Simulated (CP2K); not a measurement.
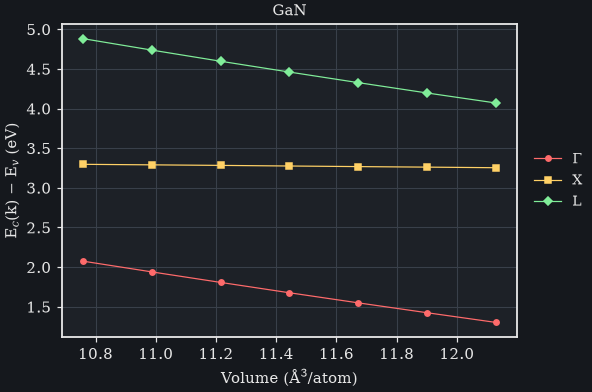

Lowest conduction level at each named k point, counted from the valence-band top at Γ.

System: zincblende GaN, space group F-43m (No. 216), 2 atoms in the primitive cell. The cell is scaled uniformly. Method: LDA, GTH_POTENTIALS Ga GTH-PADE-q13, N GTH-PADE-q5; TZVP-MOLOPT-PBE-GTH basis, no spin polarisation, no spin-orbit coupling, 10×10×10 k mesh, Fermi-Dirac smearing of 0.026 eV (CP2K).

> How does each level move from 10.76 Å³/atom to 12.13 Å³/atom?

Γ falls by 0.78 eV, X falls by 0.05 eV and L falls by 0.81 eV.

> What are the deformation potentials dE/d ln V?

Straight lines against ln V have slopes of −6.4 eV at Γ, −0.4 eV at X and −6.8 eV at L.

> Which of these conduction levels is lowest, and does that change?

The lowest is the one at Γ, over the whole range, so among these points the gap stays direct.

The values:
```csv
volume,Γ (eV),X (eV),L (eV)
10.76 Å³/atom,2.08,3.30,4.88
10.99 Å³/atom,1.94,3.29,4.74
11.21 Å³/atom,1.81,3.28,4.60
11.44 Å³/atom,1.68,3.28,4.46
11.67 Å³/atom,1.55,3.27,4.33
11.90 Å³/atom,1.42,3.26,4.20
12.13 Å³/atom,1.30,3.25,4.07
```

The basis of atomic orbitals isn't converged, which shifts gaps and empty levels. LDA, GGA and most meta-GGA functionals understate gaps. The usual form of GaN is wurtzite.

Cost: 7 timed runs behind this (LDA single point; inputs of 2 atoms) needed 45 to 69 s of wall time each (median 55 s), on 2 threads of Arm Neoverse V1. Launch command: `OMP_NUM_THREADS=2 cp2k.psmp -i gan_eos.inp -o gan_eos.out`. The hosts were shared, so the times are rough.
